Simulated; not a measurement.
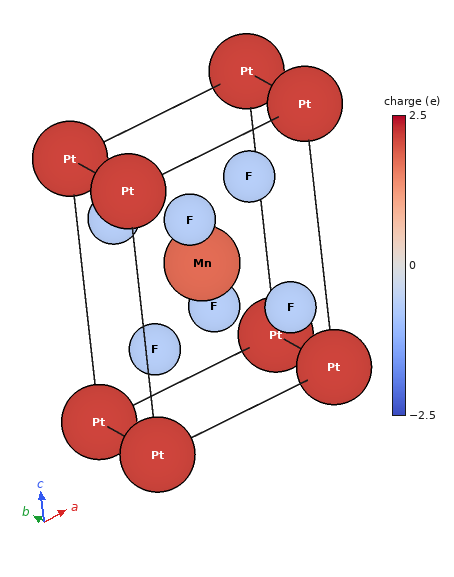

Shown here is a spheres-only view of the crystal, taken slightly off an axis. The wireframe shows the cell (the run's own, in a reduced setting). The atoms of this MnPtF6 cell are coloured by their Bader charge.

Computational set-up: unnamed code, DFT, PAW plane waves, r2SCAN, 500 eV cutoff, k-points about 0.38 Å⁻¹ apart, Fermi-Dirac smearing of 0.1 eV, collinear spins. The state is ferromagnetic. The pressure of the cell is 13 GPa.

Which way does the charge move?

Most positive: Pt; most negative: F. Charges: about Mn +1.7 e; Pt +2.1 e; F -0.6 e.

The model is a structure as deposited in the Crystallography Open Database, scaled to 98.3 % of the listed volume; its atoms and cell weren't optimised. A calculation with the program used it as input.

At this level of theory the cell isn't at rest (compressed, at 13 GPa and force components up to 1.3 eV/Å), so its distances can differ from those at equilibrium, the more so the softer the solid, and its magnetic state may change on relaxation.

The run behind this (8 atoms in its input) took 53 s on one thread (processor not recorded). The program was a development build.
